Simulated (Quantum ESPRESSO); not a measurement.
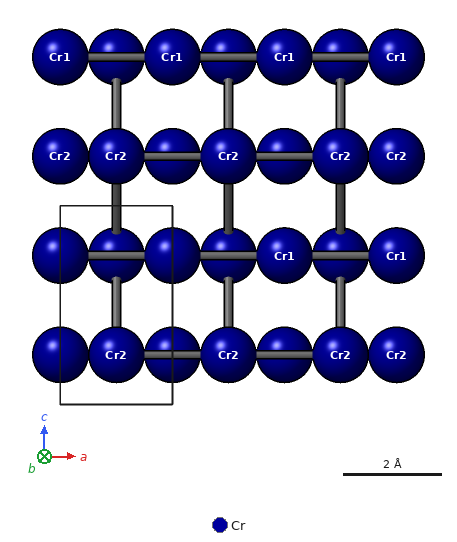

**Figure 1.** The input geometry (ball-and-stick view of the cell 2 times as large as that of the calculation, set on its symmetry axes, repeated 3 × 1 × 2, along the b axis; atoms are numbered from 1 in the order of the input). An atom can appear more than once, as a periodic image. Near neighbours in the periodic cell (some may lie outside the picture): Cr has 4 Cr at 2.29 to 2.40 Å.

**Electronic-structure run, with input and output: Cr**

- system: Cr (Cmcm, 2 atoms in the cell)
- method: Kohn-Sham DFT of a periodic cell, PBEsol, GBRV 1.5 PBEsol, spin-polarised (Quantum ESPRESSO 7.5)

The structure derives from a Materials Project entry.

**The input**
```
&CONTROL
  calculation = 'scf'
  prefix = 'pwscf'
  outdir = './tmp'
  pseudo_dir = './pseudo'
  tprnfor = .true.
  tstress = .true.
  disk_io = 'low'
/
&SYSTEM
  ibrav = 0
  celldm(1) = 8
  nat = 2
  ntyp = 1
  ecutwfc = 45
  ecutrho = 360
  nbnd = 24
  occupations = 'smearing'
  smearing = 'fd'
  degauss = 0.00367493
  nspin = 2
  starting_magnetization(1) = 0.2143
/
&ELECTRONS
  conv_thr = 4d-10
  electron_maxstep = 120
  mixing_beta = 0.3
/
ATOMIC_SPECIES
Cr    51.9961 cr_pbesol_v1.5.uspp.F.UPF
CELL_PARAMETERS alat
  0.2709514131955  -0.5827502274215   0.0000000000000
  0.2709514131955   0.5827502274215   0.0000000000000
  0.0000000000000   0.0000000000000   0.9600542729969
ATOMIC_POSITIONS crystal
Cr     0.8705325800    0.1294674200    0.7500000000
Cr     0.1294674200    0.8705325800    0.2500000000
K_POINTS automatic
13 13 7 0 0 0
```

**File bands.in**
```
&CONTROL
  calculation = 'bands'
  prefix = 'pwscf'
  outdir = './tmp'
  pseudo_dir = './pseudo'
  disk_io = 'low'
  verbosity = 'high'
/
&SYSTEM
  ibrav = 0
  celldm(1) = 8
  nat = 2
  ntyp = 1
  ecutwfc = 45
  ecutrho = 360
  nbnd = 24
  occupations = 'smearing'
  smearing = 'fd'
  degauss = 0.00367493
  nspin = 2
  starting_magnetization(1) = 0.2143
/
&ELECTRONS
  conv_thr = 1d-08
  electron_maxstep = 120
  mixing_beta = 0.3
  diago_full_acc = .true.
  startingwfc = 'random'
/
ATOMIC_SPECIES
Cr    51.9961 cr_pbesol_v1.5.uspp.F.UPF
CELL_PARAMETERS alat
  0.2709514131955  -0.5827502274215   0.0000000000000
  0.2709514131955   0.5827502274215   0.0000000000000
  0.0000000000000   0.0000000000000   0.9600542729969
ATOMIC_POSITIONS crystal
Cr     0.8705325800    0.1294674200    0.7500000000
Cr     0.1294674200    0.8705325800    0.2500000000
K_POINTS crystal
60
 0.0000000000  0.0000000000  0.0000000000 1
 0.0434350431  0.0434350431  0.0000000000 1
 0.0868700862  0.0868700862  0.0000000000 1
 0.1303051293  0.1303051293  0.0000000000 1
 0.1737401725  0.1737401725  0.0000000000 1
 0.2171752156  0.2171752156  0.0000000000 1
 0.2606102587  0.2606102587  0.0000000000 1
 0.3040453018  0.3040453018  0.0000000000 1
 0.1520226509  0.4020226509  0.0000000000 1
 0.0000000000  0.5000000000  0.0000000000 1
 0.0000000000  0.5000000000  0.1666666667 1
 0.0000000000  0.5000000000  0.3333333333 1
 0.0000000000  0.5000000000  0.5000000000 1
 0.1013484339  0.4346817673  0.5000000000 1
 0.2026968679  0.3693635345  0.5000000000 1
 0.3040453018  0.3040453018  0.5000000000 1
 0.2660396391  0.2660396391  0.5000000000 1
 0.2280339763  0.2280339763  0.5000000000 1
 0.1900283136  0.1900283136  0.5000000000 1
 0.1520226509  0.1520226509  0.5000000000 1
 0.1140169882  0.1140169882  0.5000000000 1
 0.0760113254  0.0760113254  0.5000000000 1
 0.0380056627  0.0380056627  0.5000000000 1
 0.0000000000  0.0000000000  0.5000000000 1
 0.0000000000  0.0000000000  0.3333333333 1
 0.0000000000  0.0000000000  0.1666666667 1
 0.0000000000  0.0000000000  0.0000000000 1
-0.0833333333  0.0833333333  0.0000000000 1
-0.1666666667  0.1666666667  0.0000000000 1
-0.2500000000  0.2500000000  0.0000000000 1
-0.3333333333  0.3333333333  0.0000000000 1
-0.4166666667  0.4166666667  0.0000000000 1
-0.5000000000  0.5000000000  0.0000000000 1
-0.4608090604  0.5391909396  0.0000000000 1
-0.4216181207  0.5783818793  0.0000000000 1
-0.3824271811  0.6175728189  0.0000000000 1
-0.3432362414  0.6567637586  0.0000000000 1
-0.3040453018  0.6959546982  0.0000000000 1
-0.3040453018  0.6959546982  0.1250000000 1
-0.3040453018  0.6959546982  0.2500000000 1
-0.3040453018  0.6959546982  0.3750000000 1
-0.3040453018  0.6959546982  0.5000000000 1
-0.3367044182  0.6632955818  0.5000000000 1
-0.3693635345  0.6306364655  0.5000000000 1
-0.4020226509  0.5979773491  0.5000000000 1
-0.4346817673  0.5653182327  0.5000000000 1
-0.4673408836  0.5326591164  0.5000000000 1
-0.5000000000  0.5000000000  0.5000000000 1
-0.5000000000  0.5000000000  0.3750000000 1
-0.5000000000  0.5000000000  0.2500000000 1
-0.5000000000  0.5000000000  0.1250000000 1
-0.5000000000  0.5000000000  0.0000000000 1
 0.0000000000  0.0000000000  0.5000000000 1
-0.0714285714  0.0714285714  0.5000000000 1
-0.1428571429  0.1428571429  0.5000000000 1
-0.2142857143  0.2142857143  0.5000000000 1
-0.2857142857  0.2857142857  0.5000000000 1
-0.3571428571  0.3571428571  0.5000000000 1
-0.4285714286  0.4285714286  0.5000000000 1
-0.5000000000  0.5000000000  0.5000000000 1
```

Command:
```bash
OMP_NUM_THREADS=1 mpirun -n 2 pw.x -nk 2 -in pw.in > pw.out
OMP_NUM_THREADS=1 mpirun -n 2 pw.x -nk 2 -in bands.in > bands.out
```

**Log**
```
This program is part of the open-source Quantum ESPRESSO suite
     for quantum simulation of materials; please cite
         "P. Giannozzi et al., J. Phys.:Condens. Matter 21 395502 (2009);
         "P. Giannozzi et al., J. Phys.:Condens. Matter 29 465901 (2017);
         "P. Giannozzi et al., J. Chem. Phys. 152 154105 (2020);
          URL
     in publications or presentations arising from this work. More details at

     Message from routine setup:
     using ibrav=0 with symmetry is DISCOURAGED, use correct ibrav instead

     K-points division:     npool     =       2
     Subspace diagonalization in iterative solution of the eigenvalue problem:
     a serial algorithm will be used

     G-vector sticks info
     --------------------
     sticks:   dense  smooth     PW     G-vecs:    dense   smooth      PW
     Sum         585     287    109                17947     6303    1403

     Using Slab Decomposition

     bravais-lattice index     =            0
     lattice parameter (alat)  =       8.0000  a.u.
     unit-cell volume          =     155.2278 (a.u.)^3
     number of atoms/cell      =            2
     number of atomic types    =            1
     number of electrons       =        28.00
     number of Kohn-Sham states=           24
     kinetic-energy cutoff     =      45.0000  Ry
     charge density cutoff     =     360.0000  Ry
     scf convergence threshold =      4.0E-10
     mixing beta               =       0.3000
     number of iterations used =            8  plain     mixing
     Exchange-correlation= SLA  PW   PSX  PSC
                           (   1   4  10   8   0   0   0)

     celldm(1)=   8.000000  celldm(2)=   0.000000  celldm(3)=   0.000000
     celldm(4)=   0.000000  celldm(5)=   0.000000  celldm(6)=   0.000000

     crystal axes: (cart. coord. in units of alat)
               a(1) = (   0.270951  -0.582750   0.000000 )
               a(2) = (   0.270951   0.582750   0.000000 )
               a(3) = (   0.000000   0.000000   0.960054 )

     reciprocal axes: (cart. coord. in units 2 pi/alat)
               b(1) = (  1.845349 -0.858001  0.000000 )
               b(2) = (  1.845349  0.858001 -0.000000 )
               b(3) = ( -0.000000  0.000000  1.041608 )

     PseudoPot. # 1 for Cr read from file:
     cr_pbesol_v1.5.uspp.F.UPF
     Pseudo is Ultrasoft + core correction, Zval = 14.0
     Generated by new atomic code, or converted to UPF format
     Using radial grid of  857 points,  6 beta functions with:
                l(1) =   0
                l(2) =   0
                l(3) =   1
                l(4) =   1
                l(5) =   2
                l(6) =   2
     Q(r) pseudized with  8 coefficients,  rinner =    0.950   0.950   0.950
                                                       0.950   0.950

     atomic species   valence    mass     pseudopotential
     Cr               14.00    51.99610     Cr( 1.00)

     Starting magnetic structure
     atomic species   magnetization
     Cr              0.214

      8 Sym. Ops., with inversion, found ( 4 have fractional translation)

   Cartesian axes

     site n.     atom                  positions (alat units)
         1        Cr     tau(   1) = (   0.2709514  -0.4318559   0.7200407  )
         2        Cr     tau(   2) = (   0.2709514   0.4318559   0.2400136  )

     number of k points=   196  Fermi-Dirac smearing, width (Ry)=  0.0037

     Number of k-points >= 100: set verbosity='high' to print them.

     Dense  grid:    17947 G-vectors     FFT dimensions: (  32,  32,  48)

     Smooth grid:     6303 G-vectors     FFT dimensions: (  24,  24,  36)

     Check: negative core charge=   -0.000013
     Generating pointlists ...
     new r_m :   0.2235 (alat units)  1.7883 (a.u.) for type    1

     Initial potential from superposition of free atoms

     starting charge      26.0000, renormalised to      28.0000

     negative rho (up, down):  9.952E-04 6.439E-04
     Starting wfcs are   20 randomized atomic wfcs +    4 random wfcs

     Self-consistent Calculation

     iteration #  1     ecut=    45.00 Ry     beta= 0.30
     Davidson diagonalization with overlap
     ethr =  1.00E-02,  avg # of iterations =  5.6

     negative rho (up, down):  1.093E-03 1.335E-03

     total energy              =    -350.18844977 Ry
     estimated scf accuracy    <       4.12994679 Ry

     total magnetization       =     1.68 Bohr mag/cell
     absolute magnetization    =     1.69 Bohr mag/cell

     iteration #  2     ecut=    45.00 Ry     beta= 0.30
     Davidson diagonalization with overlap
     ethr =  1.00E-02,  avg # of iterations =  2.0

     negative rho (up, down):  8.808E-04 1.900E-03

     total energy              =    -350.62109436 Ry
     estimated scf accuracy    <       0.25275950 Ry

     total magnetization       =     2.14 Bohr mag/cell
     absolute magnetization    =     2.14 Bohr mag/cell

     iteration #  3     ecut=    45.00 Ry     beta= 0.30
     Davidson diagonalization with overlap
     ethr =  9.03E-04,  avg # of iterations =  2.4

     negative rho (up, down):  2.999E-05 1.869E-03

     total energy              =    -350.69728636 Ry
     estimated scf accuracy    <       0.04745914 Ry

     total magnetization       =     2.01 Bohr mag/cell
     absolute magnetization    =     2.01 Bohr mag/cell

     iteration #  4     ecut=    45.00 Ry     beta= 0.30
     Davidson diagonalization with overlap
     ethr =  1.69E-04,  avg # of iterations =  2.7

     negative rho (up, down):  4.022E-04 1.954E-03

     total energy              =    -350.65310564 Ry
     estimated scf accuracy    <       0.20411504 Ry

     total magnetization       =     0.70 Bohr mag/cell
     absolute magnetization    =     0.72 Bohr mag/cell

     iteration #  5     ecut=    45.00 Ry     beta= 0.30
     Davidson diagonalization with overlap
     ethr =  1.69E-04,  avg # of iterations =  3.1

     negative rho (up, down):  4.618E-04 1.739E-03

     total energy              =    -350.74667651 Ry
     estimated scf accuracy    <       0.07102739 Ry

     total magnetization       =     0.78 Bohr mag/cell
     absolute magnetization    =     0.79 Bohr mag/cell

     iteration #  6     ecut=    45.00 Ry     beta= 0.30
     Davidson diagonalization with overlap
     ethr =  1.69E-04,  avg # of iterations =  1.0

     negative rho (up, down):  4.789E-04 1.553E-03

     total energy              =    -350.71844003 Ry
     estimated scf accuracy    <       0.06617618 Ry

     total magnetization       =     0.60 Bohr mag/cell
     absolute magnetization    =     0.61 Bohr mag/cell

     iteration #  7     ecut=    45.00 Ry     beta= 0.30
     Davidson diagonalization with overlap
     ethr =  1.69E-04,  avg # of iterations =  2.0

     negative rho (up, down):  7.850E-04 8.808E-04

     total energy              =    -350.72755681 Ry
     estimated scf accuracy    <       0.00320867 Ry

     total magnetization       =     0.67 Bohr mag/cell
     absolute magnetization    =     0.68 Bohr mag/cell

     iteration #  8     ecut=    45.00 Ry     beta= 0.30
     Davidson diagonalization with overlap
     ethr =  1.15E-05,  avg # of iterations =  2.0

     negative rho (up, down):  7.916E-04 8.764E-04

     total energy              =    -350.73192007 Ry
     estimated scf accuracy    <       0.00009760 Ry

     total magnetization       =     0.16 Bohr mag/cell
     absolute magnetization    =     0.16 Bohr mag/cell

     iteration #  9     ecut=    45.00 Ry     beta= 0.30
     Davidson diagonalization with overlap
     ethr =  3.49E-07,  avg # of iterations =  2.3

     negative rho (up, down):  8.075E-04 8.632E-04

     total energy              =    -350.73198874 Ry
     estimated scf accuracy    <       0.00007038 Ry

     total magnetization       =     0.15 Bohr mag/cell
     absolute magnetization    =     0.15 Bohr mag/cell

     iteration # 10     ecut=    45.00 Ry     beta= 0.30
     Davidson diagonalization with overlap
     ethr =  2.51E-07,  avg # of iterations =  2.0

     negative rho (up, down):  8.366E-04 8.372E-04

     total energy              =    -350.73200541 Ry
     estimated scf accuracy    <       0.00003122 Ry

     total magnetization       =     0.10 Bohr mag/cell
     absolute magnetization    =     0.10 Bohr mag/cell

     iteration # 11     ecut=    45.00 Ry     beta= 0.30
     Davidson diagonalization with overlap
     ethr =  1.11E-07,  avg # of iterations =  2.0

     negative rho (up, down):  8.408E-04 8.334E-04

     total energy              =    -350.73209731 Ry
     estimated scf accuracy    <       0.00000420 Ry

     total magnetization       =     0.02 Bohr mag/cell
     absolute magnetization    =     0.02 Bohr mag/cell

     iteration # 12     ecut=    45.00 Ry     beta= 0.30
     Davidson diagonalization with overlap
     ethr =  1.50E-08,  avg # of iterations =  1.7

     negative rho (up, down):  8.390E-04 8.316E-04

     total energy              =    -350.73209846 Ry
     estimated scf accuracy    <       0.00000269 Ry

     total magnetization       =     0.01 Bohr mag/cell
     absolute magnetization    =     0.01 Bohr mag/cell

     iteration # 13     ecut=    45.00 Ry     beta= 0.30
     Davidson diagonalization with overlap
     ethr =  9.59E-09,  avg # of iterations =  2.0

     negative rho (up, down):  8.348E-04 8.355E-04

     total energy              =    -350.73210234 Ry
     estimated scf accuracy    <       0.00000036 Ry

     total magnetization       =    -0.01 Bohr mag/cell
     absolute magnetization    =     0.01 Bohr mag/cell

     iteration # 14     ecut=    45.00 Ry     beta= 0.30
     Davidson diagonalization with overlap
     ethr =  1.29E-09,  avg # of iterations =  2.0

     negative rho (up, down):  8.350E-04 8.356E-04

     total energy              =    -350.73210369 Ry
     estimated scf accuracy    <       0.00000015 Ry

     total magnetization       =     0.00 Bohr mag/cell
     absolute magnetization    =     0.00 Bohr mag/cell

     iteration # 15     ecut=    45.00 Ry     beta= 0.30
     Davidson diagonalization with overlap
     ethr =  5.52E-10,  avg # of iterations =  1.2

     negative rho (up, down):  8.348E-04 8.353E-04

     total energy              =    -350.73210369 Ry
     estimated scf accuracy    <       0.00000005 Ry

     total magnetization       =     0.00 Bohr mag/cell
     absolute magnetization    =     0.00 Bohr mag/cell

     iteration # 16     ecut=    45.00 Ry     beta= 0.30
     Davidson diagonalization with overlap
     ethr =  1.78E-10,  avg # of iterations =  2.0

     negative rho (up, down):  8.350E-04 8.352E-04

     total energy              =    -350.73210372 Ry
     estimated scf accuracy    <       0.00000001 Ry

     total magnetization       =     0.00 Bohr mag/cell
     absolute magnetization    =     0.00 Bohr mag/cell

     iteration # 17     ecut=    45.00 Ry     beta= 0.30
     Davidson diagonalization with overlap
     ethr =  3.69E-11,  avg # of iterations =  1.5

     negative rho (up, down):  8.350E-04 8.352E-04

     total energy              =    -350.73210373 Ry
     estimated scf accuracy    <          5.7E-10 Ry

     total magnetization       =    -0.00 Bohr mag/cell
     absolute magnetization    =     0.00 Bohr mag/cell

     iteration # 18     ecut=    45.00 Ry     beta= 0.30
     Davidson diagonalization with overlap
     ethr =  2.04E-12,  avg # of iterations =  2.0

     negative rho (up, down):  8.351E-04 8.351E-04

     Magnetic moment per site  (integrated on atomic sphere of radius R)
     atom   1 (R=0.224)  charge= 11.8209  magn= -0.0000
     atom   2 (R=0.224)  charge= 11.8209  magn= -0.0000

     End of self-consistent calculation

     Number of k-points >= 100: set verbosity='high' to print the bands.

     the Fermi energy is    19.4071 ev

!    total energy              =    -350.73210373 Ry
     estimated scf accuracy    <          1.8E-10 Ry
     smearing contrib. (-TS)   =      -0.00174834 Ry
     internal energy E=F+TS    =    -350.73035539 Ry

     The total energy is F=E-TS. E is the sum of the following terms:
     one-electron contribution =    -115.32103239 Ry
     hartree contribution      =      73.74576118 Ry
     xc contribution           =     -44.48308962 Ry
     ewald contribution        =    -264.67199456 Ry

     total magnetization       =    -0.00 Bohr mag/cell
     absolute magnetization    =     0.00 Bohr mag/cell

     convergence has been achieved in  18 iterations

     negative rho (up, down):  8.351E-04 8.351E-04

     Forces acting on atoms (cartesian axes, Ry/au):

     atom    1 type  1   force =    -0.00000000    0.00717802    0.00000000
     atom    2 type  1   force =     0.00000000   -0.00717802    0.00000000

     Total force =     0.010151     Total SCF correction =     0.000004

     Computing stress (Cartesian axis) and pressure

     negative rho (up, down):  8.351E-04 8.351E-04
          total   stress  (Ry/bohr**3)                   (kbar)     P=      -19.64
  -0.00018511   0.00000000   0.00000000          -27.23        0.00        0.00
   0.00000000  -0.00033124   0.00000000            0.00      -48.73        0.00
   0.00000000   0.00000000   0.00011575            0.00        0.00       17.03

=------------------------------------------------------------------------------=
   JOB DONE.
=------------------------------------------------------------------------------=
```

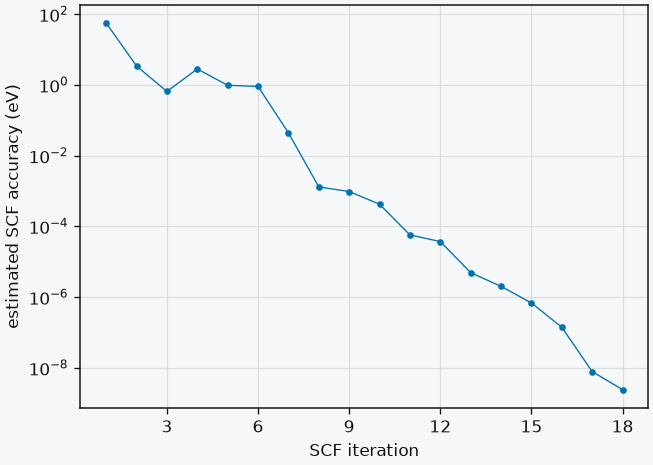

**Figure 2.** Convergence of the self-consistent field: estimated SCF accuracy against the iteration. The field takes 18 iterations in all.

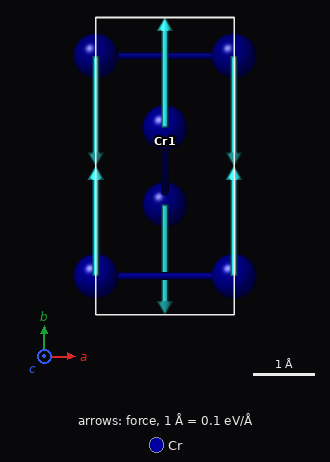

**Figure 3.** Forces on the atoms as teal arrows (ball-and-stick view of the cell 2 times as large as that of the calculation, set on its symmetry axes, along the c axis; atoms are numbered from 1 in the order of the input). The largest act on Cr1, Cr2 (0.18 eV/Å). The geometry is not a stationary point of this energy.

**Summary**

```json
{"quantity": "outcome", "value": "converged"}
{"quantity": "space group (tolerance 0.01 Å)", "value": "Cmcm (63)"}
{"quantity": "electrons treated", "value": "28"}
{"quantity": "free energy", "value": "−4771.9534 eV"}
{"quantity": "Fermi energy", "value": "19.407 eV"}
{"quantity": "gap on the k-point mesh", "value": "none (metallic)"}
{"quantity": "net moment of the cell", "value": "0.00 μB"}
{"quantity": "integrated absolute moment", "value": "0.00 μB"}
{"quantity": "pressure", "value": "−1.96 GPa"}
{"quantity": "largest force (length of the vector)", "value": "0.185 eV/Å"}
{"quantity": "hardware", "value": "2 threads of Arm Neoverse V2, 24 GiB of memory available, shared host"}
{"quantity": "wall time", "value": "1.8 min (CPU time 3.6 min)"}
{"quantity": "peak memory", "value": "0.26 GiB"}
```

Notes on the run: negative rho.
